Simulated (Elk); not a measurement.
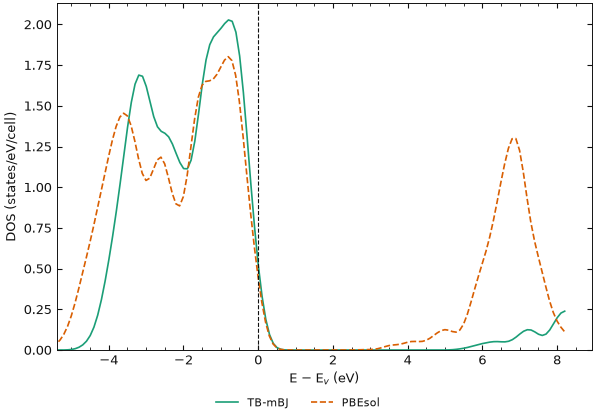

Total densities of states of MgO, space group P-6m2 (No. 187), 2 atoms in the cell (a = 2.938 Å, c = 2.680 Å (hexagonal axes)), by two methods on the same cell. The DOS curves are built from the levels of the k mesh with Gaussians 0.55 eV wide, which also blur the band edges; ripples of that width can come from the mesh. Each is counted from its own valence-band top.

### What changes from one method to the other?

TB-mBJ gives a gap of 5.41 eV and PBEsol gives a gap of 2.93 eV.

Settings. TB-mBJ: all-electron APW+lo, no spin polarisation, no spin-orbit coupling, 10×10×10 k mesh, Fermi-Dirac smearing of 0.05 eV (Elk). PBEsol: all-electron APW+lo, no spin polarisation, no spin-orbit coupling, 10×10×10 k mesh, Fermi-Dirac smearing of 0.05 eV (Elk).

Gaps are the smallest over all k points computed. The usual form of MgO is rocksalt. LDA, GGA and most meta-GGA functionals understate gaps. TB-mBJ: this is a model potential without an energy functional, so only levels have meaning.

Wall times with 2 atoms in the input: PBEsol band structure, 58 s; TB-mBJ band structure, 4.8 min. They ran on 2 threads of Arm Neoverse V1. Launch command: `OMP_NUM_THREADS=2 elk`. Each time covers all that its run computed. The hosts were shared with other jobs.
